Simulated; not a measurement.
# SiC: geometry relaxation (part 2 of 2)

The same run, continued: SiC (F-43m, 6 atoms in the cell); DFT PBE, scalar-relativistic, plane waves, PAW, no spin polarisation; cutoff 420 eV, 10×10×10 k-mesh, Gaussian smearing of 0.02 eV. The structure derives from a Materials Project entry. It belongs to a series of runs on one base structure; here: 3 of 6 Si sites taken by C, cell and atoms relaxed.

Geometry of the input (Å; fractional positions):
```
0.0000  2.2604  -2.2604
4.5209  0.0000  0.0000
-2.2604  -4.5209  -2.2604
Si 0.1667  0.4167  0.3333
Si 0.5000  0.7500  -0.0000
Si 0.8333  0.0833  0.6667
C  0.3333  0.3333  0.6667
C  0.6667  0.6667  0.3333
C  1.0000  0.0000  1.0000
```

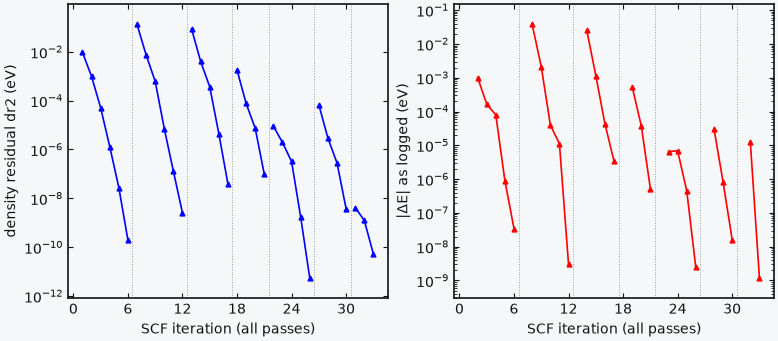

*Convergence of the self-consistent field: density residual dr2 and size of the energy change against the SCF iteration. The dotted lines part the SCF passes of the relaxation: geometry steps, rejected trials and re-solves on a re-selected basis.*

The 7 passes take 3 to 6 iterations each, 33 in all.

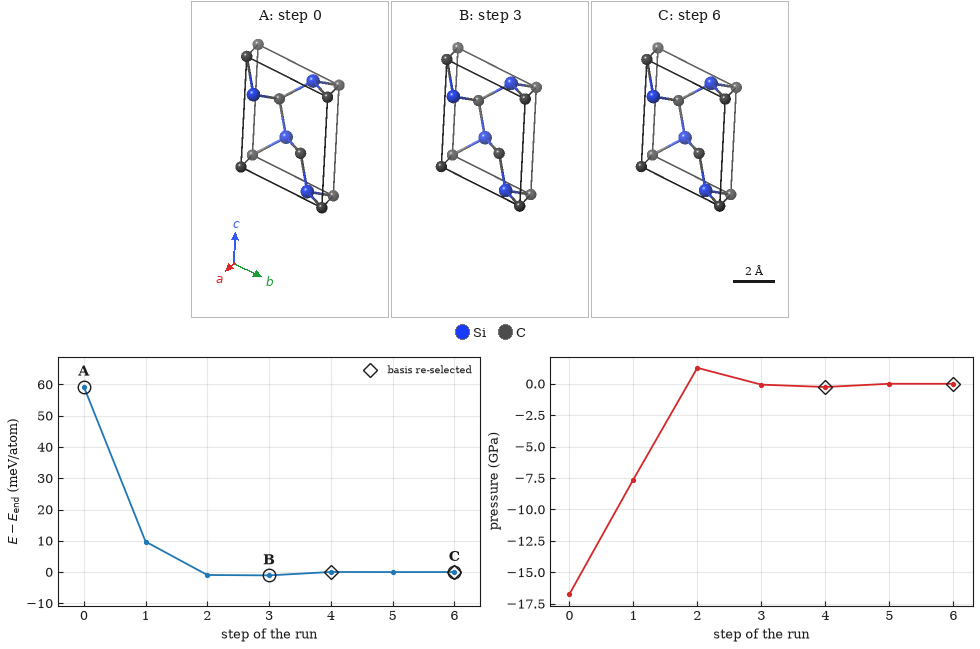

*Frames of the relaxation (ball-and-stick view of the cell of the calculation, seen slightly off an axis) above the curves, on which the letters mark them (the first geometry is step 0 here and step 1 in the log).*

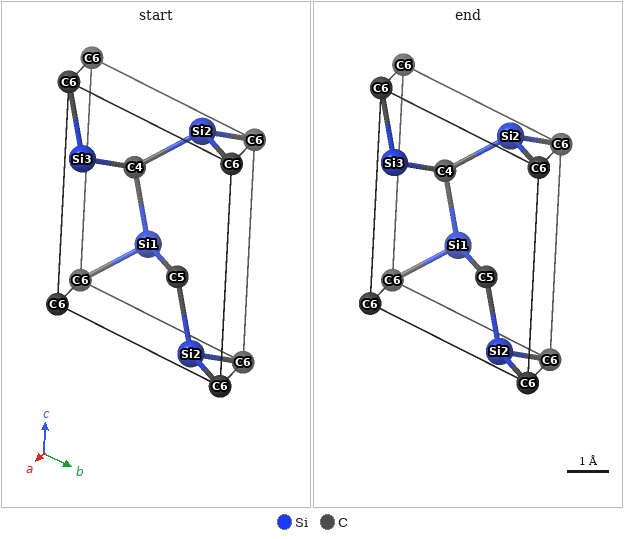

*Before (left) and after (right) the relaxation, at one scale (ball-and-stick view of the cell of the calculation, seen slightly off an axis).*

The atoms keep their places relative to the cell (all moves are under 0.005 Å). The drawn cell changes as follows: a 3.197 → 3.097 Å (−3.1 %), b 4.521 → 4.380 Å (−3.1 %), c 5.537 → 5.364 Å (−3.1 %); the volume changes by −9.1 %. Among the contacts that change: Si1–C4 1.958 → 1.896 Å. The space group stays F-43m (No. 216). Over 4 geometry steps the energy falls by 59.3 meV per atom. The pressure goes from −16.74 to 0.00 GPa. The energy change given includes the shifts at the re-selections in mid-walk, which come without any move. A last SCF at the same geometry on a re-selected plane-wave basis shifts the energy by +0.0 meV per atom. (Atoms are counted from 1 in the order of the input.)

```
basis re-selected at this cell: Δ(F+E_penalty+E_count) = +5.857e-5 eV, ΔP = -0.002 GPa vs the last step (what re-selecting the basis moved, of the pressure what is left beyond the Pulay correction that the steps carried, after the strain that the cell walked since its last selection, with what the two solves' SCF thresholds leave and, on support functions, any second-order correction that the steps lacked; it is no measure of the basis error at this ecutwfc). This SCF's stress stands 3.55e-3 GPa from its target on what of the cell is left free (relax.cell.stress_tol is 1.50e-1 GPa) and its largest allowed force component is 1.04e-5 eV/Å (relax.f_tol is 1.50e-2 eV/Å): within both
SCF converged after 3 iterations
Free energy (F): -2661.480776 eV
Harris-Foulkes:  -2661.480776 eV  (|F-HF|=8.64e-12)
Internal energy: -2661.480776 eV  (E = F + TS)
E sigma→0 (E₀):  -2661.480776 eV
Fermi energy:    9.978983 eV
--- Per-component energies (eV) ---
  E_band       = 82.518832
  E_kinetic    = 404.748291
  E_local      = -315.951826  (includes V_loc(G=0)·N_el)
  E_nonlocal   = 154.992627
  E_hartree    = 96.610541
  E_xc         = -315.709981
  E_vxc        = -327.068275  (∫ρ·V_xc dr)
  E_paw        = -1836.063357  (= ΣΔE_a)
  E_vpaw       = -27.423148  (= ΣTr[D̂ρ^β])
  E_aug_tail   = 0.000034  (compensation charges beyond the density's cutoff)
  E_ewald      = -850.107104
  E_smearing   = -0.000000  (= −TS)
  E_closure    = 0.000000  (closes the sum)
  Σ components = -2661.480776   (vs F -2661.480776, Δ=0.00e0)
--- Forces (eV/Å), atoms counted from 1 ---
  atom   1  Si    -0.00000960     0.00000000     0.00000000
  atom   2  Si    -0.00000960     0.00000000     0.00000000
  atom   3  Si    -0.00000960     0.00000000     0.00000000
  atom   4  C      0.00001113    -0.00000000     0.00000000
  atom   5  C      0.00001113    -0.00000000    -0.00000000
  atom   6  C      0.00001113    -0.00000000     0.00000000
  max |Σ_I F_I| component: 4.56e-6 eV/Å
--- Stress (GPa, compression-positive) ---
       -0.002999      -0.000000       0.000000
       -0.000000      -0.003275       0.000270
        0.000000       0.000270      -0.003275
  P = ⅓ Tr σ = -0.0032 GPa (-0.032 kbar)
--- Band table (eV; the first three rows and the last of 171) ---
  k-point 0: bands = ["-5.9945", "-1.4297", "-1.4297", "2.2893", "2.2893", "3.7308", "3.7308", "7.1375", "7.1375", "9.2924", "9.2925", "9.2925", "13.0956", "13.0956", "15.3321", "16.4992", "16.4993", "16.4994"]
  k-point 1: bands = ["-5.9371", "-1.9844", "-1.0965", "2.1005", "2.5896", "3.7450", "4.0949", "6.7967", "7.5197", "9.0028", "9.1759", "9.2869", "12.5237", "13.7276", "15.4882", "16.4738", "16.5354", "16.6729"]
  k-point 2: bands = ["-5.7657", "-2.6596", "-0.9841", "1.9045", "3.0758", "4.2320", "4.6654", "6.5156", "7.9189", "8.2759", "8.8360", "9.2646", "11.9938", "14.4136", "15.7771", "15.9212", "16.4301", "16.6405"]
  k-point 170: bands = ["-2.2929", "-2.0634", "-0.8546", "1.0456", "1.2942", "2.2933", "4.2633", "4.8412", "6.2983", "7.2112", "7.4820", "7.9099", "14.4715", "14.6929", "14.9287", "15.9551", "16.1665", "17.3122"]
--- Relaxed structure (5 steps of the walk, 5 accepted, 2 SCFs on fresh bases) ---
  F+E_penalty+E_count = -2661.48077626 eV   max|allowed force component| = 1.036e-5 eV/Å   (the final SCF, on the basis selected at the relaxed cell)
  cell:  # Å, volume = 63.0103 Å³
    - [1.1565941523654931e-32, 2.1898964927007563, -2.1898964927007563]
    - [4.379724483394968, 1.6772602484475535e-32, -6.359280562834326e-33]
    - [-2.189862241697484, -4.3797649865409385, -2.1898684938401827]
  atoms:
    - { symbol: Si, position: [0.16666666666666666, 0.4166673753908803, 0.3333333333333333] }
    - { symbol: Si, position: [0.5, 0.7500007087242139, 0.0] }
    - { symbol: Si, position: [0.8333333333333333, 0.08333404205754699, 0.6666666666666667] }
    - { symbol: C, position: [0.3333333333333333, 0.3333326246091196, 0.6666666666666666] }
    - { symbol: C, position: [0.6666666666666667, 0.666665957942453, 0.3333333333333333] }
    - { symbol: C, position: [1.0, -7.087242137049365e-7, 1.0] }
```

Trajectory as extended XYZ (Å, eV, eV/Å), 7 frames, from step=1 to step=7
```
6
Lattice="0.0000 2.2604 -2.2604 4.5209 0.0000 0.0000 -2.2604 -4.5209 -2.2604" Properties=species:S:1:pos:R:3:forces:R:3 step=1 energy=-2661.12505 pressure_GPa=-16.74
Si    1.1302   -1.1302   -1.1302    0.0000   0.0000   0.0000
Si    3.3906    1.1302   -1.1302    0.0000   0.0000   0.0000
Si   -1.1302   -1.1302   -3.3906    0.0000   0.0000   0.0000
C     0.0000   -2.2604   -2.2604    0.0000   0.0000   0.0000
C     2.2604    0.0000   -2.2604    0.0000   0.0000   0.0000
C    -2.2604   -2.2604   -4.5209    0.0000   0.0000   0.0000
6
Lattice="0.0000 2.2188 -2.2188 4.4375 0.0000 0.0000 -2.2187 -4.4375 -2.2187" Properties=species:S:1:pos:R:3:forces:R:3 step=2 energy=-2661.42242 pressure_GPa=-7.62
Si    1.1094   -1.1094   -1.1094    0.0000   0.0000   0.0000
Si    3.3281    1.1094   -1.1094    0.0000   0.0000   0.0000
Si   -1.1094   -1.1094   -3.3281    0.0000   0.0000   0.0000
C     0.0000   -2.2188   -2.2188    0.0000   0.0000   0.0000
C     2.2187    0.0000   -2.2188    0.0000   0.0000   0.0000
C    -2.2187   -2.2187   -4.4375    0.0000   0.0000   0.0000
6
Lattice="0.0000 2.1862 -2.1862 4.3725 0.0000 0.0000 -2.1862 -4.3725 -2.1862" Properties=species:S:1:pos:R:3:forces:R:3 step=3 energy=-2661.48643 pressure_GPa=1.27
Si    1.0931   -1.0931   -1.0931    0.0000   0.0000   0.0000
Si    3.2793    1.0931   -1.0931    0.0000   0.0000   0.0000
Si   -1.0931   -1.0931   -3.2794    0.0000   0.0000   0.0000
C     0.0000   -2.1862   -2.1862    0.0000   0.0000   0.0000
C     2.1862    0.0000   -2.1862    0.0000   0.0000   0.0000
C    -2.1862   -2.1862   -4.3725    0.0000   0.0000   0.0000
6
Lattice="0.0000 2.1908 -2.1908 4.3815 0.0000 0.0000 -2.1907 -4.3815 -2.1907" Properties=species:S:1:pos:R:3:forces:R:3 step=4 energy=-2661.48720 pressure_GPa=-0.07
Si    1.0954   -1.0954   -1.0954    0.0000   0.0000   0.0000
Si    3.2861    1.0954   -1.0954    0.0000   0.0000   0.0000
Si   -1.0954   -1.0954   -3.2861    0.0000   0.0000   0.0000
C     0.0000   -2.1908   -2.1908    0.0000   0.0000   0.0000
C     2.1907    0.0000   -2.1908    0.0000   0.0000   0.0000
C    -2.1907   -2.1907   -4.3815    0.0000   0.0000   0.0000
6
Lattice="0.0000 2.1908 -2.1908 4.3815 0.0000 0.0000 -2.1907 -4.3815 -2.1907" Properties=species:S:1:pos:R:3:forces:R:3 step=5 energy=-2661.48064 pressure_GPa=-0.26
Si    1.0954   -1.0954   -1.0954    0.0000   0.0000   0.0000
Si    3.2861    1.0954   -1.0954    0.0000   0.0000   0.0000
Si   -1.0954   -1.0954   -3.2861    0.0000   0.0000   0.0000
C     0.0000   -2.1908   -2.1908    0.0000   0.0000   0.0000
C     2.1907    0.0000   -2.1908    0.0000   0.0000   0.0000
C    -2.1907   -2.1907   -4.3815    0.0000   0.0000   0.0000
6
Lattice="0.0000 2.1899 -2.1899 4.3797 0.0000 0.0000 -2.1899 -4.3798 -2.1899" Properties=species:S:1:pos:R:3:forces:R:3 step=6 energy=-2661.48083 pressure_GPa=-0.00
Si    1.0949   -1.0949   -1.0949    0.0000   0.0000   0.0000
Si    3.2848    1.0949   -1.0949    0.0000   0.0000   0.0000
Si   -1.0949   -1.0949   -3.2848    0.0000   0.0000   0.0000
C     0.0000   -2.1899   -2.1899    0.0000   0.0000   0.0000
C     2.1899    0.0000   -2.1899    0.0000   0.0000   0.0000
C    -2.1899   -2.1899   -4.3798    0.0000   0.0000   0.0000
6
Lattice="0.0000 2.1899 -2.1899 4.3797 0.0000 0.0000 -2.1899 -4.3798 -2.1899" Properties=species:S:1:pos:R:3:forces:R:3 step=7 energy=-2661.48078 pressure_GPa=-0.00
Si    1.0949   -1.0949   -1.0949    0.0000   0.0000   0.0000
Si    3.2848    1.0949   -1.0949    0.0000   0.0000   0.0000
Si   -1.0949   -1.0949   -3.2848    0.0000   0.0000   0.0000
C     0.0000   -2.1899   -2.1899    0.0000   0.0000   0.0000
C     2.1899    0.0000   -2.1899    0.0000   0.0000   0.0000
C    -2.1899   -2.1899   -4.3798    0.0000   0.0000   0.0000
```

The PBE cell relaxation behind this (6 atoms in its input) took 4.3 min (wall time) on one thread of Arm Neoverse N1, with a peak memory of 0.51 GiB. Command: `dft run input.yaml --threads 1 --pin off --max-ram 2560MiB --backend cpu --events-out ev --progress --plain --runs-dir out`. The host was shared with other jobs. The program was a development build.
